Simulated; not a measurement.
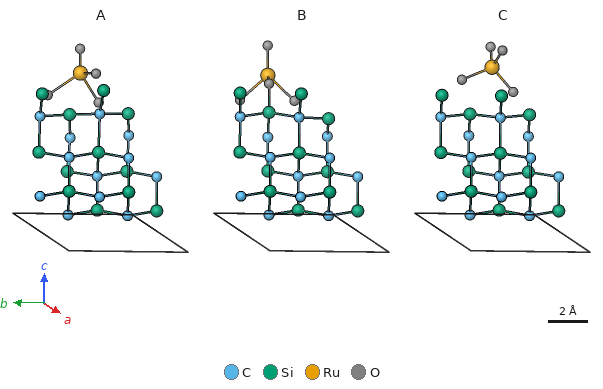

3 geometries from one constrained relaxation of a slab of composition Si12RuC12O4 (cut from the F-43m phase), in shuffled order. A ball-and-stick model of the cell of the calculation, outlined in the plane, without the vacuum (origin shifted), seen from a free direction.

Case: 1 RuO4 a cell, tilted, over a bridge C-Si site. The slab is the (1 1 1) face of SiC with RuO4 on it. 12 atoms are held fixed.

Method: DFT PBE+D3(BJ), scalar-relativistic, plane waves, PAW. (plane-wave cutoff 420 eV; k-point mesh 3 × 3 × 1; occupations gaussian; smearing width 0.05 eV; no spin polarisation; dipole correction; atoms relaxed in a fixed cell; force threshold 0.04 eV/Å; at most 100 steps)

> Put them in the order of the run, from the start to the converged end.

C, A, B. They are steps 0, 8, 19, at +7.234 eV per cell of the calculation, +2.845 eV per cell of the calculation relative to the last. The atom that moves furthest is an O atom (2.43 Å at 44° to the normal (−c side)). By element the largest moves are O 2.43 Å, Ru 1.27 Å, Si 0.22 Å, C 0.08 Å. The cell doesn't change. Among the contacts that change: O–Si 3.872 → 1.633 Å, O–Si 2.968 → 1.634 Å, O–Si 2.280 → 1.634 Å, O–Ru 1.710 → 1.947 Å. New near contacts form: O–Si (2.28 → 1.63 Å), O–Si (2.97 → 1.63 Å), O–Si (3.87 → 1.63 Å). Among the angles between lasting bonds that change: O–Ru–O 109.5° → 92.3°, O–Ru–O 109.5° → 123.8°, Si–C–Si 106.3° → 98.6°. Over 18 accepted moves (19 points after the start) the energy falls by 7.234 eV per cell of the calculation. The largest force component left free by the constraints goes from 4.4 to 0.013 eV/Å. 1 step only repeated the SCF at the same geometry.

Limits of the set-up: the periodic images lie only 6.1 Å apart, so the values are limited by the cell's size.

Run time: the PBE+D3(BJ) relaxation behind this (29 atoms in its input) took 15 min on 2 threads of Arm Neoverse V1, with a peak memory of 1.5 GiB. Launch command: `dft run input.yaml --threads 2 --pin off --max-ram 5120MiB --backend cpu --events-out ev --progress --plain --runs-dir out`. The host was shared with other jobs. The program was a development build.
